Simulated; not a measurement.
A series of calculations on SnS

**1. Relaxation**

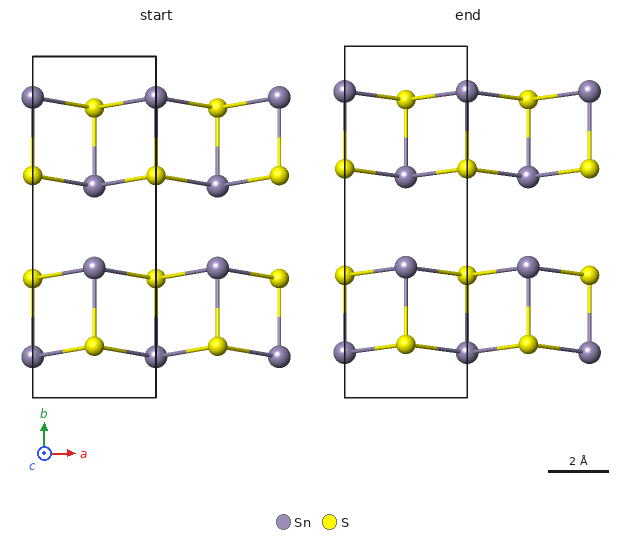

The structure of crystalline SnS (set up in Cmcm) before (left) and after (right) a relaxation, at one scale.

The picture is a ball-and-stick view of the conventional cell (2 times the calculation's cell), repeated 2 × 1 × 1 with one cell outlined, seen along the c axis. Lengths and directions refer to the drawn axes.

All numbers below come from DFT PBE, scalar-relativistic, plane waves, PAW.

Input
```yaml
crystal:
  lattice:
    - [2.074, -5.74, 0.0]
    - [2.074, 5.74, 0.0]
    - [0.0, 0.0, 4.177]
  atoms:
    - { symbol: Sn, position: [0.88, 0.12, 0.25] }
    - { symbol: Sn, position: [0.12, 0.88, 0.75] }
    - { symbol: S, position: [0.651, 0.349, 0.25] }
    - { symbol: S, position: [0.349, 0.651, 0.75] }
basis:
  ecutwfc: 420
kpoints:
  mp_grid: { grid: [8, 8, 8] }
hamiltonian:
  xc: pbe
scf:
  occupations: { method: gaussian, width: 0.02 }
output:
  forces: true
  stress: true
  eigenvalues: true
  write_density: true
  write_potential: true
  elf: true
  volumetric_format: npy
relax:
  adjacent_minimum: "off"
  f_tol: 0.005
  max_steps: 80
  cell: { stress_tol: 0.05 }
```

Launched with:
```bash
dft run input.yaml --threads 1 --pin off --max-ram 2560MiB --backend cpu --events-out ev --progress --plain --runs-dir out
```

What changed between the two?

The energy falls by 49.1 meV per cell of the calculation in 4 accepted moves (5 points after the start). Largest force component: 0.42 eV/Å at the start, 0.0019 eV/Å at the end. The pressure goes from −1.38 to 0.00 GPa. At 1 point the geometry stayed and the basis and grid were re-selected for the new cell (energy shift of 0.2 meV per cell of the calculation at most each time). The largest moves relative to the cell, 0.098 Å, are those of Sn1 and Sn2. Sn1 goes along +b. By element the largest moves are Sn 0.098 Å, S 0.008 Å. The drawn cell changes as follows: a 4.148 → 4.118 Å (−0.7 %), b 11.480 → 11.820 Å (+3.0 %), c 4.177 → 4.119 Å (−1.4 %); the volume changes by +0.8 %. Near-neighbour distances that change, for instance: Sn1–S4 2.965 → 2.925 Å, Sn1–S3 2.629 → 2.600 Å. Among the angles between lasting bonds that change: S4–Sn1–S4 166.2° → 169.2°, Sn1–S4–Sn1 166.2° → 169.2°. The space group stays Cmcm (No. 63). Cost: 110 s on 1 thread of Arm Neoverse V1 (shared host), peak memory 0.52 GiB.

**2. Relaxation**

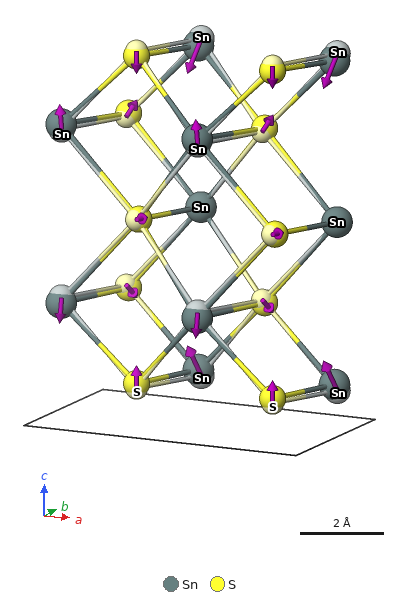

A relaxation of a slab of composition SnS (cut from the Cmcm phase). The starting structure is drawn faded, the final one solid; purple arrows show the displacements, 5 times their true length.

The picture is a ball-and-stick view of the 2 × 1 repeat of the cell, outlined in the plane, without the vacuum, seen slightly off an axis.

Case: (0 0 1) slab, atoms relaxed. The slab is the (0 0 1) face of SnS.

Method: DFT PBE, scalar-relativistic, plane waves, PAW.

Input
```yaml
crystal:
  lattice:
    - [4.1181592738, 0.0, 0.0]
    - [-2.0590796369, 5.9098229113, 0.0]
    - [0.0, 0.0, 23.2381477198]
  atoms:
    - { symbol: Sn, position: [0.8716879224, 0.7433758448, 0.3227451727] }
    - { symbol: S, position: [0.6517099004, 0.3034198008, 0.3227451727] }
    - { symbol: Sn, position: [0.1283120776, 0.2566241552, 0.4113725864] }
    - { symbol: S, position: [0.3482900996, 0.6965801992, 0.4113725864] }
    - { symbol: Sn, position: [0.8716879224, 0.7433758448, 0.5] }
    - { symbol: S, position: [0.6517099004, 0.3034198008, 0.5] }
    - { symbol: Sn, position: [0.1283120776, 0.2566241552, 0.5886274136] }
    - { symbol: S, position: [0.3482900996, 0.6965801992, 0.5886274136] }
    - { symbol: Sn, position: [0.8716879224, 0.7433758448, 0.6772548273] }
    - { symbol: S, position: [0.6517099004, 0.3034198008, 0.6772548273] }
basis:
  ecutwfc: 420
kpoints:
  mp_grid: { grid: [9, 6, 1] }
hamiltonian:
  xc: pbe
scf:
  occupations: { method: gaussian, width: 0.05 }
output:
  forces: true
  eigenvalues: true
  write_density: true
  write_potential: true
  elf: true
  volumetric_format: npy
relax:
  adjacent_minimum: "off"
  f_tol: 0.02
  max_steps: 60
efield:
  axis: 3
  dipole_correction: true
  ramp_width: 0.04
```

Run as
```bash
dft run input.yaml --threads 1 --pin off --max-ram 2560MiB --backend cpu --events-out ev --progress --plain --runs-dir out
```

Q: Atoms of which element are displaced furthest, and by how much?

A: Tin: up to 0.20 Å, against 0.12 Å for sulfur.

Q: What happened in the run?

A: Over 4 geometry steps the energy falls by 0.550 eV per cell of the calculation. The largest force component goes from 1.1 to 0.012 eV/Å. The largest moves relative to the layer's centre, 0.20 Å, are those of Sn1 and Sn9. Sn9 goes at 35° to the normal (−c side). Largest moves by element: Sn 0.20 Å, S 0.12 Å. The cell doesn't change. Among the contacts that change: S8–Sn9 2.925 → 2.752 Å, S2–Sn3 2.925 → 2.763 Å, Sn1–S2 2.600 → 2.487 Å, Sn3–S4 2.600 → 2.708 Å. Among the angles between lasting bonds that change: S8–Sn9–S8 89.5° → 96.9°, Sn1–S4–Sn1 89.5° → 96.9°, S2–Sn3–S2 89.5° → 96.4°. The run took 12 min on 1 thread of Arm Neoverse V1 (shared host), peak memory 1.1 GiB.

**3. A change**

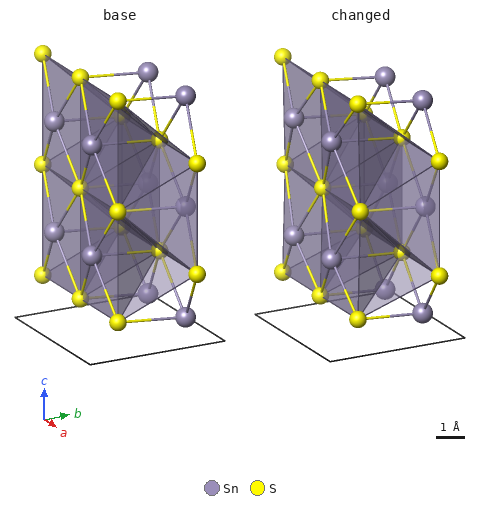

Left: a (0 0 1) slab of SnS as cut from the relaxed bulk. Right: the same structure after one change, at the same scale. The picture is a polyhedral view of the 2 × 1 repeat of the cell, outlined in the plane, without the vacuum, seen slightly off an axis.

Level of theory: DFT PBE, scalar-relativistic, plane waves, PAW. Set-up: plane-wave cutoff 420 eV; occupations gaussian; no spin polarisation. The k-mesh is chosen for each cell (10×10×10, 9×6×1). Smearing widths differ between the runs.

The atoms of the slab are relaxed at the bulk's in-plane cell.

### And its effect?

The surface energy (mean of the two faces) falls from 0.44 to 0.26 J/m². The top spacing, between the SnS and SnS planes, goes from 2.06 to 1.82 Å (−11.5 %), the bottom one (SnS to SnS) from 2.06 to 1.82 Å (−11.5 %). The top plane rumples by 0.05 Å. The lattice vectors keep their values. The largest moves relative to the layer's centre, 0.20 Å, are those of Sn atoms. By element the largest moves are Sn 0.20 Å, S 0.12 Å. Some distances before and after: S–Sn 2.925 → 2.752 to 3.028 Å, S–Sn 2.600 → 2.487 to 2.708 Å.
